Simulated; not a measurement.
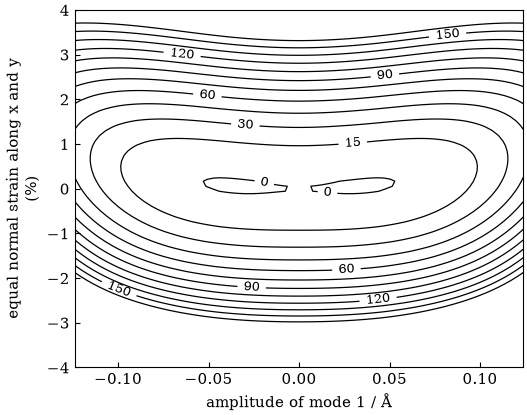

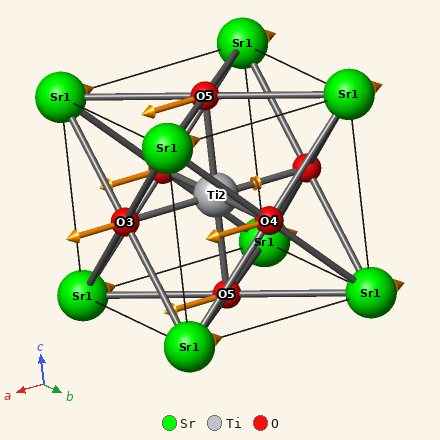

Energy landscape of SrTiO3 (Pm-3m, No. 221; 5 atoms in the cell). 
- The energy is mapped over a normal mode and a strain (zone-centre modes of the 5-atom cell of this scan) (x, y and z along the cube axes).
- The first coordinate is: amplitude of mode 1 (77i cm⁻¹), largest displacement in the unstrained cell; the second: equal normal strain along x and y.
- Nothing is relaxed (the pattern is fixed in fractional coordinates).
- The scan uses a 7 × 7 grid; 28 points were computed and 21 follow by symmetry.
- Points are written as (first, second).
- Energies: meV per cell, counted from the relaxed high-symmetry cell.
- Level of theory: DFT PBEsol, scalar-relativistic, plane waves, PAW. Settings: cutoff 520 eV, k-mesh 8×8×8, gaussian smearing 0.05 eV, no spin polarisation.

In the figure: contour lines labelled in meV (none above 165). Between grid points the surface is interpolated. The second picture is the reference structure; orange arrows give the pattern of the mode.

> Summarise what can be read from the map.

The lowest grid point is at (−0.041 Å, 0.00 %), −0.34 meV from the relaxed high-symmetry cell; the map holds 2 wells of about this depth. No other kind of well shows on this grid. The highest grid point, (−0.124 Å, −4.00 %), lies 477 meV above the lowest. On the interpolated surface the easiest way out of the lowest well to a well of about the same depth near (0.041 Å, 0.00 %) passes a barrier of about 0.5 meV, counted from the interpolated bottom of the well. The gap on the k-mesh is 1.9 eV at the lowest point and runs from 1.7 to 2.1 eV over the map.

Time for the 28 points that were run: 9.6 min on 2 threads of Arm Neoverse N1, on a shared host.

PAW datasets: the set soft_1.
